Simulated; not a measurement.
# Calculations on ZrS

Part 1: Scan

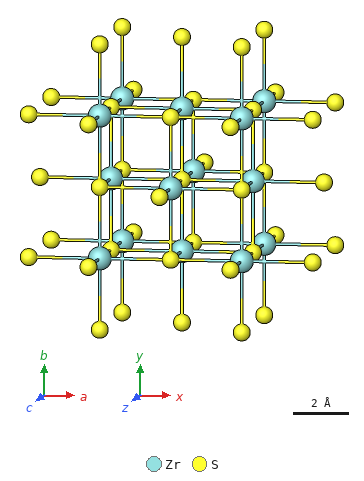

Energy scan for a crystal of ZrS (Fm-3m), in which the cell is strained along x and oppositely along y, with the atoms kept at their fractional coordinates. x, y and z are the Cartesian axes of the input. The picture shows the reference cell. Style: ball-and-stick. Shown: the conventional cell (4 times the calculation's cell), along the c axis, with a slight tilt. Lengths and directions refer to the drawn axes.

Method: DFT PBEsol, scalar-relativistic, plane waves, PAW. Settings: plane-wave cutoff 420 eV; k-point mesh 16 × 16 × 16; occupations gaussian; smearing width 0.15 eV; no spin polarisation. Energies (free energies at the smearing named) are counted from the cell as listed in its source, which wasn't relaxed.

```
Zr S
1.0
     0.00000    2.62500    2.62500
     2.62500    0.00000    2.62500
     2.62500    2.62500    0.00000
Zr S
1 1
Direct
  0.00000 0.00000 0.00000
  0.50000 0.50000 0.50000
```

**Predict the energy profile (the strain: −0.0200, −0.0150, −0.0100, −0.0050, 0.0000, 0.0025, 0.0050, 0.0075, 0.0100, 0.0125, 0.0150, 0.0175, 0.0200).**

```
 strain  energy change (meV/atom)
−0.0200                      10.4
−0.0150                       5.8
−0.0100                       2.6
−0.0050                       0.6
 0.0000                       0.0
 0.0025                       0.2
 0.0050                       0.6
 0.0075                       1.4
 0.0100                       2.6
 0.0125                       4.0
 0.0150                       5.8
 0.0175                       8.0
 0.0200                      10.4
```

Points that are alike by symmetry were computed once.

The lowest computed point lies at the strain 0.00 (0.0 meV/atom). The unrelaxed reference is under a pressure of −6.5 GPa. The distortion takes the space group from Fm-3m to Fmmm. At the strain −0.02 the cell of the drawing goes a 5.250 → 5.145 Å, b 5.250 → 5.355 Å.

As a plot (hollow markers are points alike by symmetry):

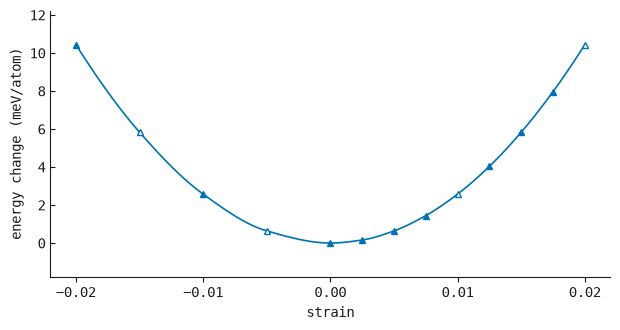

Part 2: Scan

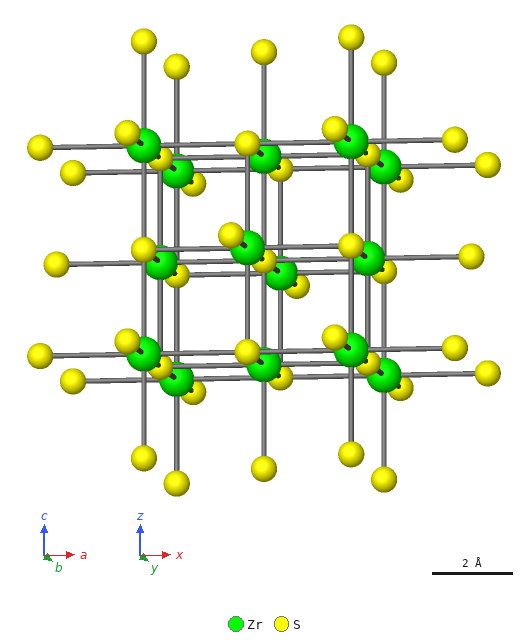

A scan of a crystal of ZrS (Fm-3m): the cell is strained equally along x and y and separately along z, with the atoms kept at their fractional coordinates. x, y and z are the Cartesian axes of the input. The picture shows the reference cell. Style: ball-and-stick. Shown: the conventional cell (4 times the calculation's cell), along the b axis, with a slight tilt. Lengths and directions refer to the drawn axes.

Theory: DFT PBEsol, scalar-relativistic, plane waves, PAW. Set-up: plane-wave cutoff 420 eV; k-point mesh 16 × 16 × 16; occupations gaussian; smearing width 0.15 eV; no spin polarisation. Energies (free energies at the smearing named) are counted from the cell as listed in its source, which wasn't relaxed.

The input:
```yaml
crystal:
  lattice:
    - [0.0, 2.625, 2.625]
    - [2.625, 0.0, 2.625]
    - [2.625, 2.625, 0.0]
  atoms:
    - { symbol: Zr, position: [0.0, 0.0, 0.0] }
    - { symbol: S, position: [0.5, 0.5, 0.5] }
basis:
  ecutwfc: 420
kpoints:
  mp_grid: { grid: [16, 16, 16] }
hamiltonian:
  xc: pbesol
scf:
  occupations: { method: gaussian, width: 0.15 }
output:
  forces: true
  stress: true
  eigenvalues: true
```

Command:
```bash
dft run input.yaml --threads 1 --pin off --max-ram 2560MiB --backend cpu --events-out ev --progress --plain --runs-dir out
```

### Predict the energy profile on a grid with rows −0.080, −0.040, 0.000, 0.040, 0.080 and columns −0.080, −0.040, 0.000, 0.040, 0.080 (strain along x and y; strain along z).

Rows: strain along x and y; columns: strain along z; values in meV/atom.

```
        −0.080  −0.040  0.000  0.040  0.080
−0.080     362     243    210    226    268
−0.040     133      28     10     43    103
 0.000      89       2      0     49    125
 0.040     162      92    108    174    266
 0.080     300     250    283    366    475
```

In pairs of (strain along x and y; strain along z): the lowest computed point lies at (0.000, 0.000) (0 meV/atom), the highest at (0.080, 0.080) (475 meV/atom). The valley is tilted: raising the in-plane strain is made harder by raising the strain along z. Over the ranges scanned the energy rises more along the first axis, the in-plane strain. The pressure runs from −21.9 GPa at (0.080, 0.080) to 46.4 GPa at (−0.080, −0.080).

Part 3: Energy map

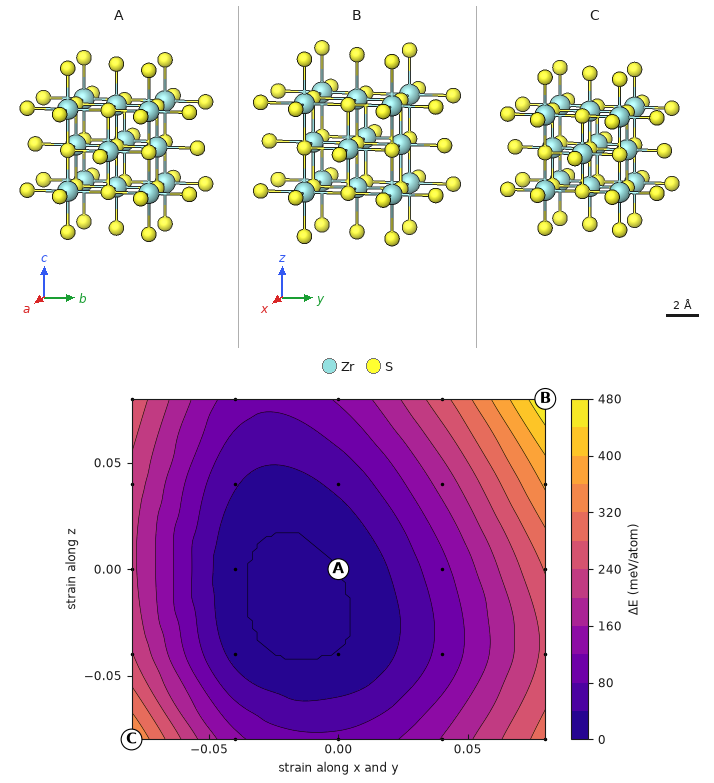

Energy scan for a crystal of ZrS (Fm-3m), in which the cell is strained equally along x and y and separately along z, with the atoms kept at their fractional coordinates. x, y and z are the Cartesian axes of the input. The map is interpolated between the computed points (dots). The lettered frames are marked on it. The picture is a ball-and-stick view of the conventional cell (4 times the calculation's cell), seen slightly off an axis. Lengths and directions refer to the drawn axes.

Theory: DFT PBEsol, scalar-relativistic, plane waves, PAW. (plane-wave cutoff 420 eV; k-point mesh 16 × 16 × 16; occupations gaussian; smearing width 0.15 eV; no spin polarisation). Energies (free energies at the smearing named) are counted from the cell as listed in its source, which wasn't relaxed.

> What does the map show?

In pairs of (strain along x and y; strain along z): the lowest computed point lies at (0.000, 0.000) (0 meV/atom), the highest at (0.080, 0.080) (475 meV/atom). The valley is tilted: raising the in-plane strain is made harder by raising the strain along z. Over the ranges scanned the energy rises more along the first axis, the in-plane strain. The pressure runs from −21.9 GPa at (0.080, 0.080) to 46.4 GPa at (−0.080, −0.080). The frames lie at A (0.000, 0.000): 0 meV/atom, B (0.080, 0.080): 475 meV/atom, C (−0.080, −0.080): 362 meV/atom.

The computed points:

Rows: strain along x and y; columns: strain along z; values in meV/atom.

|  | −0.080 | −0.040 | 0.000 | 0.040 | 0.080 |
| --- | --- | --- | --- | --- | --- |
| −0.080 | 362 | 243 | 210 | 226 | 268 |
| −0.040 | 133 | 28 | 10 | 43 | 103 |
| 0.000 | 89 | 2 | 0 | 49 | 125 |
| 0.040 | 162 | 92 | 108 | 174 | 266 |
| 0.080 | 300 | 250 | 283 | 366 | 475 |

Cost: 33 of the runs behind this (PBEsol single point; inputs of 2 atoms) took 6 to 50 s of wall time each (median 23 s), on one thread of Arm Neoverse V1 or Intel Xeon at 2.5 GHz (Skylake/Cascade Lake). The hosts were shared with other jobs. The program was a development build.
